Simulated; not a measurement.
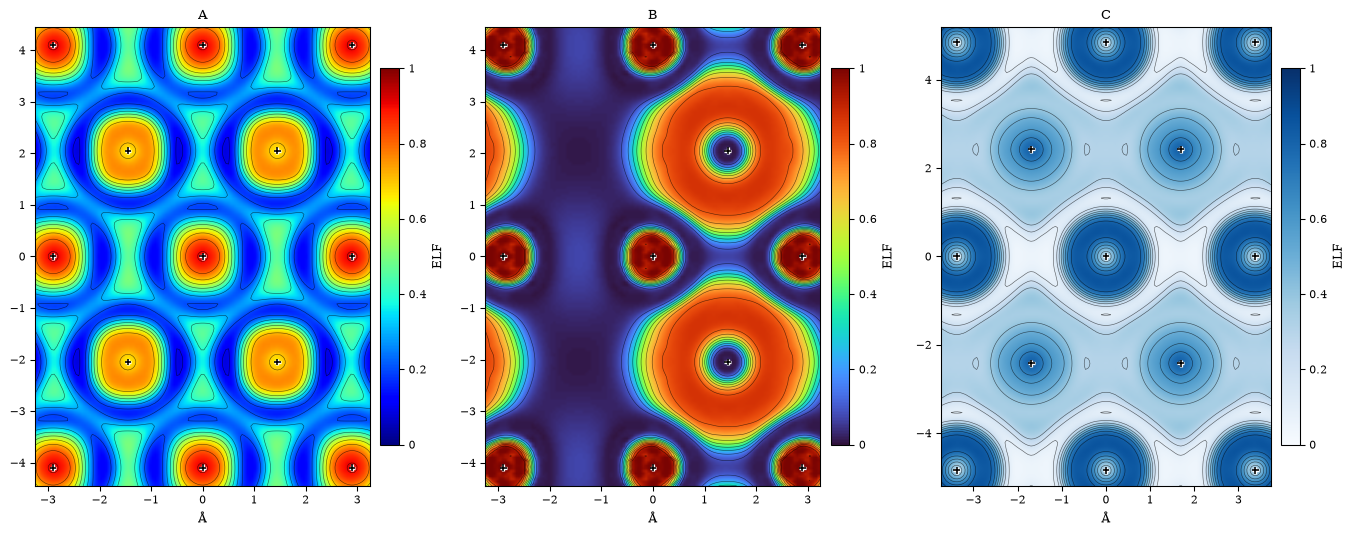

The ELF of 3 systems, each on a plane through atoms (crosses mark nuclei in the plane).

The calculation used DFT r2SCAN, scalar-relativistic, plane waves, PAW.

System 1: Li₂S, the (011) plane of the conventional cell. Space group Fm-3m; changed on purpose from its base cell (strain +0.015 along x and y, +0.015 along z, atoms carried along); computed pressure about −2 GPa in this cell.

```cif
data_structure
_symmetry_space_group_name_H-M 'P 1'
_symmetry_Int_Tables_number 1
_cell_length_a 5.7936
_cell_length_b 5.7936
_cell_length_c 5.7936
_cell_angle_alpha 90.000
_cell_angle_beta 90.000
_cell_angle_gamma 90.000
_cell_volume 194.47
loop_
_atom_site_label
_atom_site_type_symbol
_atom_site_fract_x
_atom_site_fract_y
_atom_site_fract_z
_atom_site_occupancy
Li1 Li 0.25000 0.25000 0.25000 1
Li2 Li 0.75000 0.75000 0.25000 1
Li3 Li 0.75000 0.25000 0.75000 1
Li4 Li 0.25000 0.75000 0.75000 1
Li5 Li 0.75000 0.25000 0.25000 1
Li6 Li 0.25000 0.75000 0.25000 1
Li7 Li 0.25000 0.25000 0.75000 1
Li8 Li 0.75000 0.75000 0.75000 1
S1 S 0.00000 0.00000 0.00000 1
S2 S 0.50000 0.50000 0.00000 1
S3 S 0.50000 0.00000 0.50000 1
S4 S 0.00000 0.50000 0.50000 1
```

System 2: YAu, the (011̄) plane of the conventional cell. Space group P4/mmm; changed on purpose from its base cell (strain -0.050 along x and y, -0.025 along z, atoms carried along); computed pressure about 20 GPa in this cell.

```xyz
2
Lattice="3.3811 0.0000 0.0000 0.0000 3.3811 0.0000 0.0000 0.0000 3.4700" Properties=species:S:1:pos:R:3 pbc="T T T"
Y     1.6905    1.6905    1.7350
Au    0.0000    0.0000    0.0000
```

System 3: MnV, the (101̄) plane of the conventional cell. Space group Pm-3m; computed pressure about 8 GPa in this cell; spin-polarised.

```yaml
crystal:
  lattice:
    - [2.90000, 0.00000, 0.00000]
    - [0.00000, 2.90000, 0.00000]
    - [0.00000, 0.00000, 2.90000]
  atoms:
    - { symbol: Mn, position: [0.00000, 0.00000, 0.00000] }
    - { symbol: V, position: [0.50000, 0.50000, 0.50000] }
```

**Match each panel to its system.**

Panel A is system 3, MnV: the plane holds Mn and V. Mn–V (2.51 Å): the ELF is about 0.25 at the midpoint (no localised pair shows between them). Panel B is system 1, Li₂S: the plane holds Li and S. Li–S (2.51 Å): the ELF peaks at about 0.85 in the valence shell of S, 0.9 Å from its nucleus, and falls to about 0 next to Li; an ionic contact with no shared pair. Panel C is system 2, YAu: the plane holds Y and Au. Y–Au (2.95 Å): the ELF is about 0.25 at the midpoint: no localised pair shows between them.

Time and hardware: 3 timed runs behind this (r2SCAN single point; inputs of 2 to 3 atoms) needed 2.8 s to 1.7 min of wall time each, on one thread of Arm Neoverse V1 or Arm Neoverse V2. Launch command: `dft run input.yaml --threads 1 --pin off --max-ram 2560MiB --backend cpu --events-out ev --progress --plain --runs-dir out`. The hosts were shared, so the times are rough. The program was a development build.
